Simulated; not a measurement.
System: AlGaN₂, space group P3m1, 4 atoms in the cell, relaxed with r2SCAN; unstrained, a = 3.143 Å, c = 5.093 Å (hexagonal axes). The cell is sheared in the xy plane (engineering strain), and the atoms are relaxed again with r2SCAN. Points keep the names of the unstrained cell; those that the strain makes unlike carry their reduced coordinates. Level of theory: r2SCAN, built-in PAW set, no spin polarisation, no spin-orbit coupling, 12×12×6 k mesh, 500 eV cutoff, fixed occupations.

At 0 % the lowest conduction levels at the points plotted lie 3.39 eV (Γ), 5.13 eV (L (½ 0 ½)), 5.13 eV (L (0 ½ ½)) and 5.13 eV (L (½ ½ ½)) above the valence top at Γ.

Question: How does each level move from −5.14 % to +0.88 %?

Answer: Γ goes from 3.20 through a maximum of 3.39 eV near 0 % to 3.37 eV, L (½ 0 ½) goes from 4.86 through a maximum of 5.13 eV near 0 % to 5.12 eV, L (0 ½ ½) goes from 4.95 through a maximum of 5.13 eV near 0 % to 5.10 eV and L (½ ½ ½) goes from 5.01 through a maximum of 5.13 eV near 0 % to 5.09 eV. Unstrained, the L points are equivalent. At −5.14 % the lowest conduction level is 4.86 eV at L (½ 0 ½), 4.95 eV at L (0 ½ ½) and 5.01 eV at L (½ ½ ½) above the valence top, a splitting of 0.16 eV, or 30 meV for each 1 % of strain on average. The lowest is the one at Γ, over the whole range, so among these points the gap stays direct.

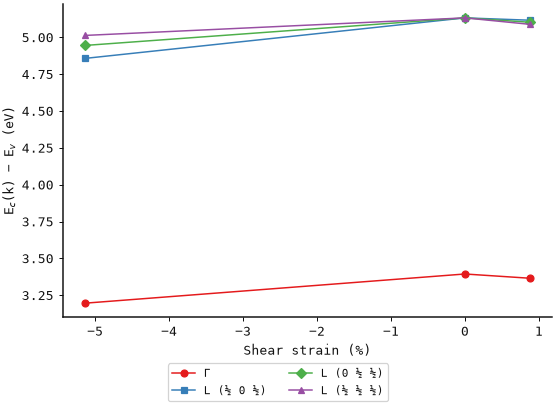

Lowest conduction level at each named k point, counted from the valence-band top at Γ.

| strain | Γ (eV) | L (½ 0 ½) (eV) | L (0 ½ ½) (eV) | L (½ ½ ½) (eV) |
| --- | --- | --- | --- | --- |
| −5.14 % | 3.20 | 4.86 | 4.95 | 5.01 |
| 0 % | 3.39 | 5.13 | 5.13 | 5.13 |
| +0.88 % | 3.37 | 5.12 | 5.10 | 5.09 |

The strain splits the twofold valence top at Γ, and levels count from its highest part. The PAW data sets were made with another functional. LDA, GGA and most meta-GGA functionals understate gaps. The cell comes from a database of computed structures, and whether it is the stable form of this composition wasn't checked.

Cost: 3 timed runs behind this (r2SCAN single point; inputs of 4 atoms) took 6.4 to 35 s of wall time each, on 4 threads of Arm Neoverse N1 or Intel Xeon at 2.7 GHz. Launch command of the longest: `dft run input.yaml --threads 4 --pin off --max-ram 3686MiB --backend cpu --events-out ev --progress --plain --runs-dir out`. The hosts were shared with other jobs. The program was a development build.
